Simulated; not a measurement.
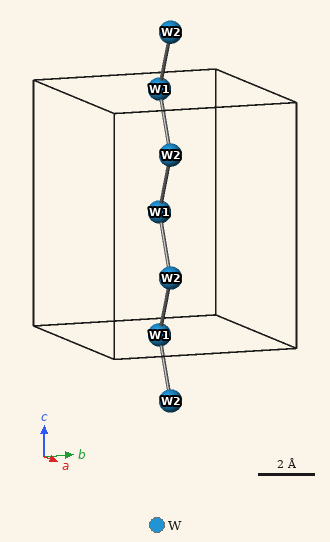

The structure of run A (ball-and-stick view of the 2 repeat of the cell, with the vacuum cut short, seen slightly off an axis; bonded neighbours outside the cell are drawn too; atoms are numbered from 1 in the order of the input).

## What a change does: geometry relaxation on W

System: W (2 atoms in the cell).
Method of run A: DFT PBE, scalar-relativistic, plane waves, PAW, spin-polarised.

The structure derives from an entry of the Crystallography Open Database. Text and figures count atoms from 1; the logs count them from 0 in places.

**Input file, run A**
```yaml
crystal:
  lattice:
    - [10.1, 0.0, 0.0]
    - [0.0, 9.3, 0.0]
    - [0.0, 0.0, 4.4664045374]
  atoms:
    - { symbol: W, position: [0.4447227161, 0.5, 0.0], spin: 1.5 }
    - { symbol: W, position: [0.5552772839, 0.5, 0.5], spin: 1.5 }
basis:
  ecutwfc: 420
kpoints:
  mp_grid: { grid: [1, 1, 15] }
hamiltonian:
  xc: pbe
scf:
  occupations: { method: gaussian, width: 0.05 }
output:
  forces: true
  stress: true
  eigenvalues: true
  populations: true
  write_density: true
  write_potential: true
  elf: true
  volumetric_format: npy
magnetization:
  spin_polarized: true
relax:
  adjacent_minimum: "off"
  f_tol: 0.01
  max_steps: 45
  cell: { fix: [a, b, alpha, beta, gamma], stress_tol: 0.03 }
```

Command:
```bash
dft run input.yaml --threads 2 --pin off --max-ram 5120MiB --backend cpu --events-out ev --progress --plain --runs-dir out
```

Hardware: 2 threads of Arm Neoverse V1, 24 GiB of memory available, shared host.

**Output, shortened to warnings, some set-up lines, iterations and results (run A)**
```
WARN: the starting moments were not kept: the SCF closed with an absolute magnetisation of 1.6e-5 μB, where they sum to 3 μB in size (2 sites). That is at most 0.1 of that sum. Measured as dr2_m measures the in/out step, that magnetisation stands 1.6e-11 eV from none, at or under the dr2_threshold of 2.0e-7 eV: it is no larger than a step whose dr2_m would equal this threshold. The system may …
WARN: The output density's exchange-correlation potential varies sharply where the density is thin. Do not read a vacuum level from v_tot or v_xc, or from such a field of the output density. On a cell that repeats whose density bears no net charge and no dipole along the vacuum's axis use v_es (v_loc + v_h of the components); under efield.dipole_correction with no amplitude use v_es + v_field, …
Basis set: ecut = 420 eV, 8205 PW (Γ), exchange–correlation on 144×128×60 points (8 copies of the dense FFT grid, shifted against one another)
Symmetry: 8 space group operations
k-points: 8 of 15
Initial density: superposition of atomic densities (neutral atoms: chi_scale 0, normalization atom)
[...]
SCF iter   1: F=—  HF=-20759.125702 eV  |F-HF|=—  |Δ(HF+E_count)|=         —  Δρ=1.31e-2 (↑1.09e-2 ↓1.31e-2)  dr2=4.27e0  dr2_m=1.06e-1  M=2.554 μB ∫|m|=2.554 μB  β_m=0.30  …
SCF iter   2: F=—  HF=-20758.576640 eV  |F-HF|=—  |Δ(HF+E_count)|=   5.49e-1  Δρ=8.42e-3 (↑6.65e-3 ↓8.42e-3)  dr2=1.45e0  dr2_m=6.39e-2  M=2.544 μB ∫|m|=2.544 μB  β_m=0.50  …
SCF iter   3: F=—  HF=-20758.506436 eV  |F-HF|=—  |Δ(HF+E_count)|=   7.02e-2  Δρ=2.54e-3 (↑2.54e-3 ↓1.84e-3)  dr2=2.88e-2  dr2_m=1.03e-2  M=2.555 μB ∫|m|=2.555 μB  β_m=0.63  …
SCF iter   4: F=—  HF=-20758.570863 eV  |F-HF|=—  |Δ(HF+E_count)|=         —  Δρ=9.60e-4 (↑8.02e-4 ↓9.60e-4)  dr2=4.82e-3  dr2_m=1.87e-3  M=2.550 μB ∫|m|=2.553 μB  β_m=0.63  …
SCF iter   5: F=—  HF=-20758.579483 eV  |F-HF|=—  |Δ(HF+E_count)|=   8.62e-3  Δρ=4.56e-4 (↑4.30e-4 ↓4.56e-4)  dr2=6.11e-4  dr2_m=5.48e-4  M=2.595 μB ∫|m|=2.599 μB  β_m=0.82  …
[... 124 lines ...]
SCF iter   6: F=—  HF=-20762.039154 eV  |F-HF|=—  |Δ(HF+E_count)|=   3.74e-9  Δρ=2.76e-8 (↑2.59e-8 ↓2.76e-8)  dr2=1.40e-11  dr2_m=1.01e-14  M=-0.000 μB ∫|m|=0.000 μB  …
SCF iter   7: F=—  HF=-20762.039154 eV  |F-HF|=—  |Δ(HF+E_count)|=    0.00e0  Δρ=8.59e-9 (↑7.97e-9 ↓8.59e-9)  dr2=1.42e-12  dr2_m=6.41e-16  M=-0.000 μB ∫|m|=0.000 μB  …
SCF iter   8: F=-20762.039154 eV  HF=-20762.039154 eV  |F-HF|=7.28e-12  |Δ(HF+E_count)|=  7.28e-12  Δρ=2.52e-9 (↑2.52e-9 ↓2.41e-9)  dr2=1.04e-13  dr2_m=1.89e-17  M=-0.000 μB …
SCF 12 converged in 8 iterations: F = -20762.039154 eV  dr2 = 1.04e-13
relax step  12: F+E_penalty+E_count = -20762.03915450 eV  Δ(F+E_penalty+E_count) = +1.427e-3 eV  max|allowed force component| = 9.055e-3 eV/Å  Δτ_max = 0.0000 Å  P = +0.019 …
basis re-selected at this cell: Δ(F+E_penalty+E_count) = +1.427e-3 eV, ΔP = -0.005 GPa vs the last step (what re-selecting the basis moved, of the pressure what is left beyond the Pulay correction that the steps carried, after the strain that the cell walked since its last selection, with what the …
[...]
```

For run B the input was changed thus:
```diff
-  mp_grid: { grid: [1, 1, 15] }
+  mp_grid: { grid: [1, 1, 10] }
-  populations: true
-  write_density: true
-  write_potential: true
-  elf: true
-  volumetric_format: npy
-  f_tol: 0.01
+  f_tol: 0.005
+  max_displacement: 0.1
```

Predict how the results change.

The free energy of run B is 5.5 meV per atom lower, which measures how much it depends on this numerical setting. The SCF takes 159 iterations over all geometry steps against 110. The irreducible k-points go from 8 to 6.

**Output, shortened to warnings, some set-up lines, iterations and results (run B)**
```
WARN: the starting moments were not kept: the SCF closed with an absolute magnetisation of 2.3e-5 μB, where they sum to 3 μB in size (2 sites). That is at most 0.1 of that sum. Measured as dr2_m measures the in/out step, that magnetisation stands 3.3e-11 eV from none, at or under the dr2_threshold of 2.0e-7 eV: it is no larger than a step whose dr2_m would equal this threshold. The system may …
Basis set: ecut = 420 eV, 8205 PW (Γ), exchange–correlation on 144×128×60 points (8 copies of the dense FFT grid, shifted against one another)
Symmetry: 8 space group operations
k-points: 6 of 10
Initial density: superposition of atomic densities (neutral atoms: chi_scale 0, normalization atom)
[...]
SCF iter   1: F=—  HF=-20759.126830 eV  |F-HF|=—  |Δ(HF+E_count)|=         —  Δρ=1.32e-2 (↑1.10e-2 ↓1.32e-2)  dr2=4.29e0  dr2_m=1.11e-1  M=2.492 μB ∫|m|=2.492 μB  β_m=0.30  …
SCF iter   2: F=—  HF=-20758.759970 eV  |F-HF|=—  |Δ(HF+E_count)|=   3.67e-1  Δρ=9.20e-3 (↑7.27e-3 ↓9.20e-3)  dr2=1.95e0  dr2_m=6.09e-2  M=2.571 μB ∫|m|=2.572 μB  β_m=0.60  …
SCF iter   3: F=—  HF=-20758.550572 eV  |F-HF|=—  |Δ(HF+E_count)|=   2.09e-1  Δρ=2.45e-3 (↑2.45e-3 ↓8.73e-4)  dr2=3.37e-2  dr2_m=6.81e-3  M=2.707 μB ∫|m|=2.707 μB  β_m=0.80  …
SCF iter   4: F=—  HF=-20758.582050 eV  |F-HF|=—  |Δ(HF+E_count)|=         —  Δρ=7.17e-4 (↑5.08e-4 ↓7.17e-4)  dr2=9.52e-3  dr2_m=8.86e-4  M=2.756 μB ∫|m|=2.757 μB  β_m=0.80  …
SCF iter   5: F=—  HF=-20758.584558 eV  |F-HF|=—  |Δ(HF+E_count)|=   2.51e-3  Δρ=3.00e-4 (↑2.70e-4 ↓3.00e-4)  dr2=1.04e-3  dr2_m=2.26e-4  M=2.792 μB ∫|m|=2.794 μB  β_m=0.90  …
[... 179 lines ...]
SCF iter   6: F=—  HF=-20762.050065 eV  |F-HF|=—  |Δ(HF+E_count)|=   3.77e-9  Δρ=2.66e-8 (↑2.66e-8 ↓2.53e-8)  dr2=1.33e-11  dr2_m=1.31e-14  M=0.000 μB ∫|m|=0.000 μB  β_m=0.94 …
SCF iter   7: F=—  HF=-20762.050065 eV  |F-HF|=—  |Δ(HF+E_count)|=  2.18e-11  Δρ=6.42e-9 (↑6.42e-9 ↓5.91e-9)  dr2=8.92e-13  dr2_m=1.23e-15  M=0.000 μB ∫|m|=0.000 μB  β_m=0.97 …
SCF iter   8: F=-20762.050065 eV  HF=-20762.050065 eV  |F-HF|=3.64e-12  |Δ(HF+E_count)|=  3.64e-12  Δρ=2.35e-9 (↑2.31e-9 ↓2.35e-9)  dr2=9.36e-14  dr2_m=5.34e-17  M=0.000 μB …
SCF 15 converged in 8 iterations: F = -20762.050065 eV  dr2 = 9.36e-14
relax step  15: F+E_penalty+E_count = -20762.05006515 eV  Δ(F+E_penalty+E_count) = +1.444e-3 eV  max|allowed force component| = 4.947e-4 eV/Å  Δτ_max = 0.0000 Å  P = +0.020 …
basis re-selected at this cell: Δ(F+E_penalty+E_count) = +1.444e-3 eV, ΔP = -0.005 GPa vs the last step (what re-selecting the basis moved, of the pressure what is left beyond the Pulay correction that the steps carried, after the strain that the cell walked since its last selection, with what the …
SCF converged after 8 iterations
Magnetization: 0.0000 μB (14.0000 up, 14.0000 down)
Absolute magnetization: 0.0000 μB (∫|ρ↑−ρ↓|, with the PAW one-centre terms)
Spin contamination: 0.0000 ħ² per cell (⟨S²⟩ above its minimum at these occupations)
Per-site moments (μB) at R_I (Å): [(9.446741672184732e-10, 0.948547400006591), (9.44674273134322e-10, 0.948547400006591)]
Free energy (F): -20762.050065 eV
Harris-Foulkes:  -20762.050065 eV  (|F-HF|=3.64e-12)
Internal energy: -20762.048265 eV  (E = F + TS)
E sigma→0 (E₀):  -20762.049165 eV
Entropy (-TS):   -0.001800 eV (-0.900 meV/atom)
Fermi energy:    -0.910257 eV
--- Per-component energies (eV) ---
  E_band       = -803.712727
  E_kinetic    = 892.895981
  E_local      = -7711.070300  (includes V_loc(G=0)·N_el)
  E_nonlocal   = 11.474257
  E_hartree    = 3360.726439
  E_xc         = -525.670883
  E_vxc        = -466.631752  (∫ρ·V_xc dr)
  E_paw        = -17127.085609  (= ΣΔE_a)
  E_vpaw       = -251.833694  (= ΣTr[D̂ρ^β])
  E_aug_tail   = -0.000122  (compensation charges beyond the density's cutoff)
  E_ewald      = 336.681974
  E_smearing   = -0.001800  (= −TS)
  E_closure    = 0.000000  (closes the sum)
  Σ components = -20762.050065   (vs F -20762.050065, Δ=0.00e0)
--- Forces (eV/Å), atoms counted from 1 ---
  atom   1  W      0.00049466    -0.00000000    -0.00000000
  atom   2  W     -0.00049466     0.00000000     0.00000000
  max |Σ_I F_I| component: 1.08e-19 eV/Å
--- Stress (GPa, compression-positive) ---
        0.095314      -0.000000      -0.000000
       -0.000000      -0.032571       0.000000
       -0.000000       0.000000      -0.003215
  P = ⅓ Tr σ = 0.0198 GPa (0.198 kbar)
--- Relaxed structure (14 steps of the walk, 13 accepted, 1 SCFs on fresh bases) ---
[...]
```

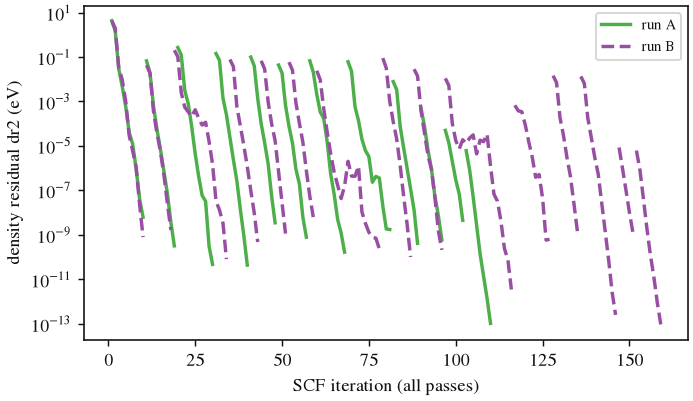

Convergence of the two runs: density residual dr2 against the SCF iteration. A break in a curve parts two SCF passes. Run A takes 110 iterations in all, and run B takes 159.

**The two runs side by side**

| quantity | run A | run B |
| --- | --- | --- |
| outcome | converged | converged |
| free energy per atom (eV) | −10381.0196 | −10381.0250 |
| energy per atom, smearing taken to zero (eV) | −10381.0192 | −10381.0246 |
| gap on the mesh (eV) | 0.00 | 0.00 |
| net moment of the cell (μB) | 0.00 | 0.00 |
| absolute moment of the cell (μB) | 0.00 | 0.00 |
| largest force (eV/Å) | 0.009 | 0.000 |
| SCF iterations | 110 | 159 |
| irreducible k-points | 8 | 6 |
| wall time (shared host) | 82 s | 86 s |

For both runs: Spin–orbit coupling is left out, which matters for W. For run A: Warnings: starting moments were lost or changed; the exchange-correlation potential is rough where the density is thin. For run B: These settings are looser than, or depart from, a standard set-up, so the numbers are not reference values for this system. Warnings: starting moments were lost or changed.
